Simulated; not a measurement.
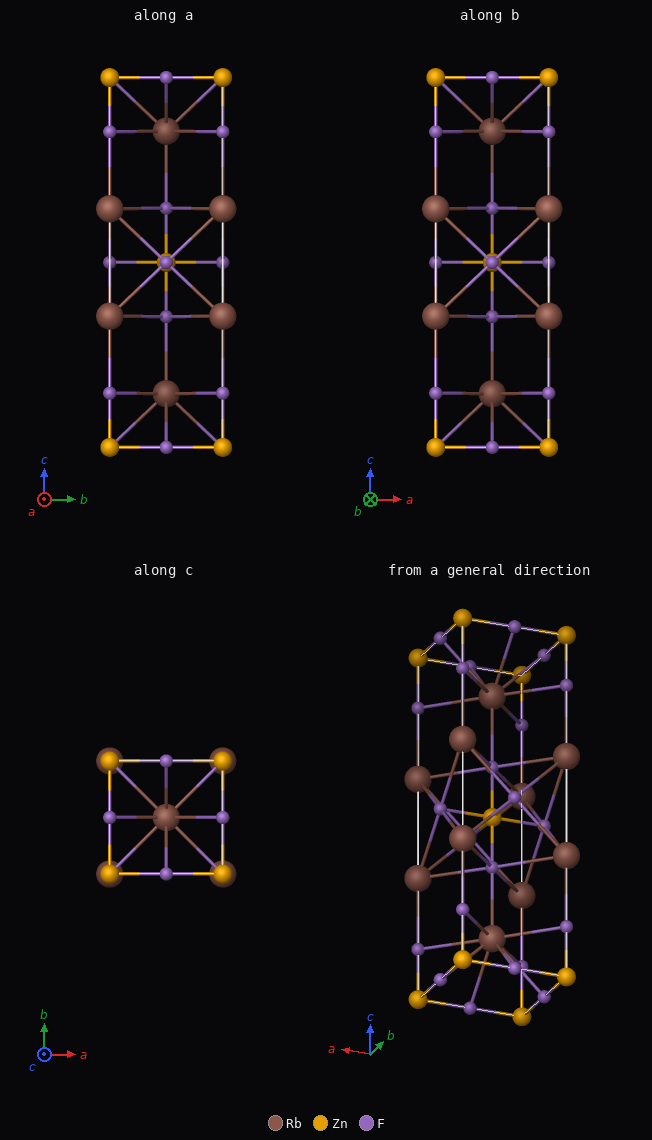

The figure gives a ball-and-stick picture of the atoms, viewed along the a axis, along the b axis, along the c axis and from a general direction. The lines enclose the conventional unit cell; boundary atoms appear with their images.

### Determine the stoichiometry.

Rb2ZnF4. The cell holds 4 Rb, 2 Zn, 8 F, counting shared atoms by their share.

### What lattice type does the structure have?

Body-centred tetragonal.

### Which space group does it belong to?

I4/mmm (No. 139), with Rb on 4e, Zn on 2a, F on 4e and F on 4c.

### Give the prototype.

K₂NiF₄ type.

### To which atoms is each Rb bonded?

Nine F.

### What is Zn bonded to?

Six F in an octahedral arrangement.

It goes back to a structure listed in the Materials Project. What is shown is the relaxed result from DFT PBE, scalar-relativistic, plane waves, PAW.

Timing: the PBE cell relaxation behind this (7 atoms in its input) needed 39 s (wall time) on one thread of Arm Neoverse V1, with a peak memory of 0.51 GiB. The host was shared with other jobs. The program was a development build.
